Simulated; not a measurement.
This input was run:

```
crystal:
  lattice:
    - [2.7854125091, 0.0, 0.0]
    - [0.0, 2.7854125091, 0.0]
    - [0.0, 0.0, 2.7854125091]
  atoms:
    - { symbol: Co, position: [0.0, 0.0, 0.0], spin: 0.68 }
    - { symbol: Si, position: [0.5, 0.5, 0.5] }
basis:
  ecutwfc: 420
kpoints:
  mp_grid: { grid: [20, 20, 20] }
  band_path:
    path:
      - [[0.0, 0.0, 0.0], [0.0, 0.5, 0.0], [0.5, 0.5, 0.0], [0.0, 0.0, 0.0], [0.5, 0.5, 0.5], [0.0, 0.5, 0.0]]
      - [[0.5, 0.5, 0.5], [0.5, 0.5, 0.0]]
    npoints: 14
hamiltonian:
  xc: pbe
scf:
  occupations: { method: gaussian, width: 0.1 }
  n_extra_bands: 6
output:
  forces: true
  stress: true
  eigenvalues: true
  populations: true
  dos: { projected: true, de: 0.02, nscf_kmesh: { grid: [24, 24, 24] } }
  bader: true
  write_density: true
  write_potential: true
  elf: true
  volumetric_format: npy
magnetization:
  spin_polarized: true
checkpoint:
  read: start.run
  write: ck
  compress: false
  write_wavefunctions: false
  write_every: 100000
```

Command:
```bash
dft run input.yaml --threads 1 --pin off --max-ram 2560MiB --backend cpu --events-out ev --progress --plain --runs-dir out
```

What does the calculation give for the electronic structure? The path is Γ–X–M–Γ–R–X|R–M.

A metal: 2 spin-up and 2 spin-down bands cross the Fermi level along this path. Bands cross the Fermi level on every line of the path. At Γ the nearest levels lie 1.25 eV below and 2.89 eV above the Fermi level. The density of states at the Fermi level isn't well fixed here: it changes fast, and within 0.3 eV it runs from 0.54 to 3 per eV and cell.

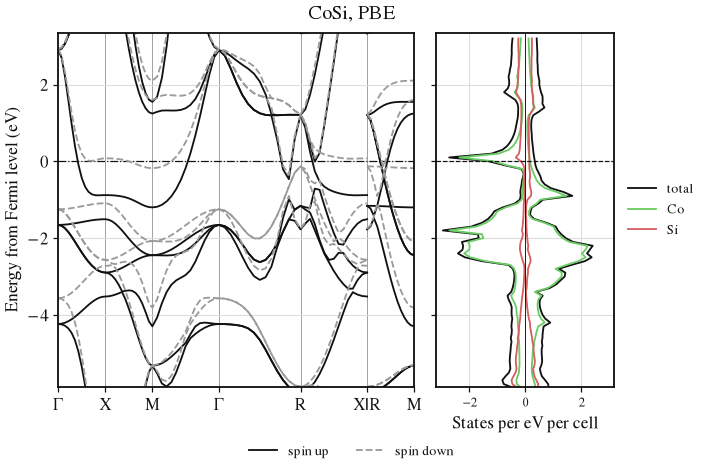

Band structure and density of states. Energies are counted from the Fermi level. The partial curves are projected on Löwdin-orthogonalised atomic shells. Spin-down states are drawn negative.

Time and hardware: the run behind this (2 atoms in its input, 2 SCF iterations) took 41 s (wall time) on one thread of Arm Neoverse V1, with a peak memory of 0.44 GiB. The host was shared, so the time is rough. The program was a development build.
